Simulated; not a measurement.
Input

```
crystal:
  lattice:
    - [3.1831225544, 0.0, 0.0]
    - [-1.5915612772, 2.7566649955, 0.0]
    - [0.0, 0.0, 35.1805582101]
  atoms:
    - { symbol: W, position: [0.3333333333, 0.6666666667, 0.59231661] }
    - { symbol: W, position: [0.3333333333, 0.6666666667, 0.2234] }
    - { symbol: W, position: [0.6666666667, 0.3333333333, 0.7766] }
    - { symbol: W, position: [0.6666666667, 0.3333333333, 0.40768339] }
    - { symbol: S, position: [0.3333333333, 0.6666666667, 0.82114964] }
    - { symbol: S, position: [0.3333333333, 0.6666666667, 0.45202369] }
    - { symbol: S, position: [0.6666666667, 0.3333333333, 0.63662107] }
    - { symbol: S, position: [0.6666666667, 0.3333333333, 0.26774184] }
    - { symbol: S, position: [0.3333333333, 0.6666666667, 0.73225816] }
    - { symbol: S, position: [0.3333333333, 0.6666666667, 0.36337893] }
    - { symbol: S, position: [0.6666666667, 0.3333333333, 0.54797631] }
    - { symbol: S, position: [0.6666666667, 0.3333333333, 0.17885036] }
hamiltonian:
  xc: blyp
  pseudopotentials: { kind: paw }
kpoints:
  mp_grid: { grid: [10, 10, 1] }
  band_path:
    path:
      - [[0.0, 0.0, 0.0], [0.5, 0.0, 0.0], [0.3333333333, 0.3333333333, 0.0], [0.0, 0.0, 0.0], [0.0, 0.0, 0.5], [0.5, 0.0, 0.5], [0.3333333333, 0.3333333333, 0.5], [0.0, 0.0, 0.5]]
      - [[0.5, 0.0, 0.5], [0.5, 0.0, 0.0]]
      - [[0.3333333333, 0.3333333333, 0.0], [0.3333333333, 0.3333333333, 0.5]]
    npoints: 10
scf:
  occupations: { method: fermi_dirac, width: 0.05 }
  n_extra_bands: 30
output:
  forces: true
  stress: true
  eigenvalues: true
  fatbands: false
  write_density: true
  write_potential: true
  elf: true
  volumetric_format: npy
```

Run with:

```sh
dft run input.yaml --threads 4 --pin off --max-ram 11264MiB --backend cpu --events-out ev --progress --plain --runs-dir out
```

Below, planes, directions and counts refer to the conventional cell (a = 3.18 Å, b = 3.18 Å, c = 35.18 Å, α = 90.00°, β = 90.00°, γ = 120.00°).

Space group P-3m1; a cell that goes back to a database of computed crystals (as listed there, or changed since), not necessarily the ambient phase; not relaxed (largest force 0.7 eV/Å); computed pressure about 6 GPa in this cell.

Theory: Kohn-Sham DFT of a periodic cell, BLYP, built-in PAW.

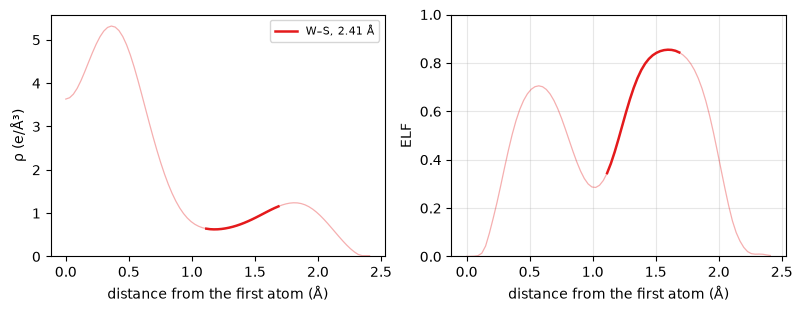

WS2. Valence pseudo-density and ELF along straight lines between neighbouring atoms. Thin, pale parts lie inside the atomic spheres.

The density is the valence pseudo-density of a PAW calculation; it isn't the true density close to the nuclei.

**What can be read from the curves?**

W–S (2.41 Å): ρ is about 0.63 e/Å³ halfway; the ELF peaks at about 0.85 in the valence shell of S, 0.8 Å from its nucleus, and is about 0.50 at the midpoint.

Timing: a run of the BLYP band structure behind this (12 atoms in its input) took 27 s on 4 threads of Arm Neoverse V1, with a peak memory of 1.6 GiB. The host was shared, and the program was a development build.
